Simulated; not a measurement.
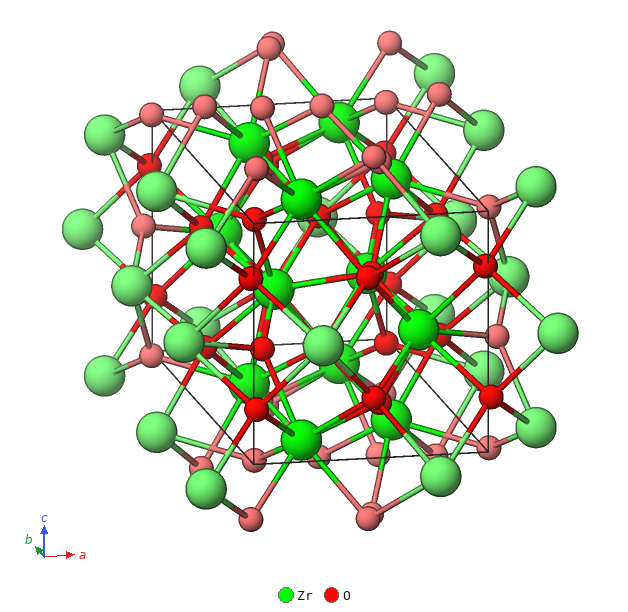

The crystal in a ball-and-stick representation, seen slightly off an axis. The conventional unit cell is outlined; an atom on or near a face, edge or corner is repeated at each equivalent position. Bonds that leave the box are completed with the atoms at their other ends, in fainter colours.

ZrO2, space group Pbca (No. 61), a = 5.10 Å, b = 10.09 Å, c = 5.27 Å, α = 90.00°, β = 90.00°, γ = 90.00°.

Results below were computed with DFT PBE, scalar-relativistic, plane waves, PAW; the settings were a cutoff energy of 420 eV, a 6×4×4 k-point grid, Gaussian smearing of 0.02 eV, no spin polarisation.

Does it come out as a metal, or with a gap?

Answer. An insulator at this level, with a gap of 3.79 eV on the k-mesh (the true edges may lie between mesh points, so the gap can be somewhat smaller).

Would the cell expand or shrink if it could?

Answer. The computed pressure is 3.6 GPa (compressed: it would expand).

Its origin is a structure listed in the Materials Project. Earlier steps of the study may have refined or changed the cell and positions. It was the input of a calculation with the program.

Cost: the PBE single point behind this (24 atoms in its input) needed 38 s of wall time on 4 threads of Intel Xeon at 2.7 GHz, with a peak memory of 1.5 GiB. The command was `dft run input.yaml --threads 4 --pin off --max-ram 10240MiB --backend cpu --events-out ev --progress --plain --runs-dir out`. The host was shared, and the program was a development build.
